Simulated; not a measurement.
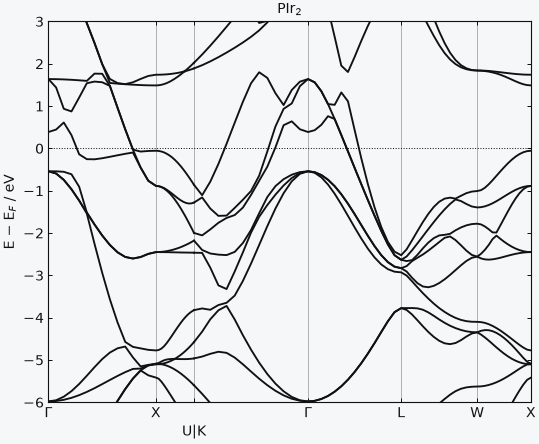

Band structure of PIr2, space group Fm-3m (No. 225), 3 atoms in the cell. Method: DFT PBEsol, scalar-relativistic, plane waves, PAW, no spin polarisation, 14×14×14 k mesh, 420 eV cutoff, Gaussian smearing of 0.1 eV. Energies are counted from the Fermi level.

A metal: 3 bands cross the Fermi level along this path. At Γ the nearest levels lie 0.54 eV below and 0.39 eV above the Fermi level.

Spin-orbit coupling is left out, which matters for Ir.

A run of the PBEsol single point behind this (3 atoms in its input) needed 38 s of wall time on one thread of Arm Neoverse V2, with a peak memory of 0.42 GiB. The host was shared, so the time is rough. The program was a development build.
